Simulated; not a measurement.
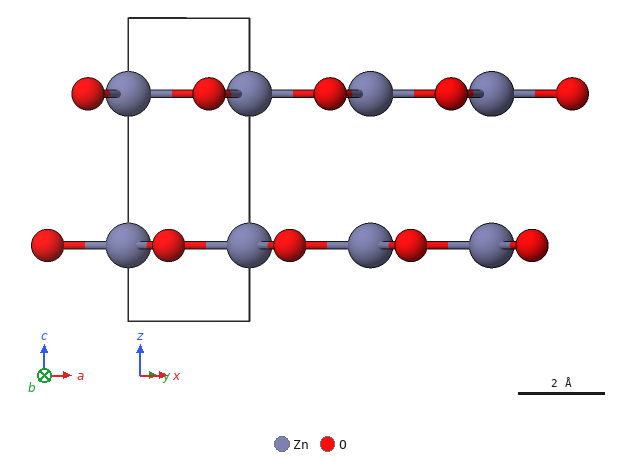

Solid ZnO (P6_3/mmc): the cell is strained equally along x and y and separately along z, with the atoms kept at their fractional coordinates. x, y and z are the Cartesian axes of the input. The picture shows the reference cell. Style: ball-and-stick. Shown: the cell of the calculation, repeated 3 × 3 × 1 with one cell outlined, along the b axis.

Computed with an electronic-structure code, DFT LDA, scalar-relativistic, plane waves, PAW. Settings: plane-wave cutoff 420 eV; k-point mesh 9 × 9 × 4; occupations gaussian; smearing width 0.05 eV; no spin polarisation. Energies (free energies at the smearing named) are counted from the cell as listed in its source, which wasn't relaxed.

```
CELL_PARAMETERS angstrom
3.28797 0.00000 0.00000
-1.64398 2.84746 0.00000
0.00000 0.00000 7.13044
ATOMIC_POSITIONS crystal
Zn 0.00000 0.00000 0.75000
Zn 0.00000 0.00000 0.25000
O 0.33333 0.66667 0.25000
O 0.66667 0.33333 0.75000
```

Q: Give the energy at each point on a grid with rows −0.030, −0.015, 0.000, 0.015, 0.030 and columns −0.030, −0.015, 0.000, 0.015, 0.030 (strain along x and y; strain along z).

A: Rows: strain along x and y; columns: strain along z; values in meV/atom.

|  | −0.030 | −0.015 | 0.000 | 0.015 | 0.030 |
| --- | --- | --- | --- | --- | --- |
| −0.030 | −39.0 | −36.3 | −33.7 | −31.2 | −28.7 |
| −0.015 | −32.2 | −29.4 | −26.7 | −24.2 | −21.6 |
| 0.000 | −5.7 | −2.8 | 0.0 | 2.7 | 5.3 |
| 0.015 | 37.8 | 40.7 | 43.6 | 46.3 | 49.0 |
| 0.030 | 95.3 | 98.4 | 101.4 | 104.2 | 106.9 |

In pairs of (strain along x and y; strain along z): the lowest computed point lies at (−0.030, −0.030) (−39.0 meV/atom), the highest at (0.030, 0.030) (106.9 meV/atom). It lies on the edge of the grid, so the true minimum may be outside the range scanned. The pressure runs from −14.3 GPa at (0.030, −0.030) to 0.3 GPa at (−0.030, −0.030).

Time and hardware: 25 of the runs behind this (LDA single point; inputs of 4 atoms) needed 3 to 4.1 s of wall time each (median 3.4 s), on one thread (processor not recorded). Launch command: `dft run input.yaml --threads 1 --pin off --max-ram 1228MiB --backend cpu --events-out ev --progress --plain --runs-dir out`. The program was a development build.
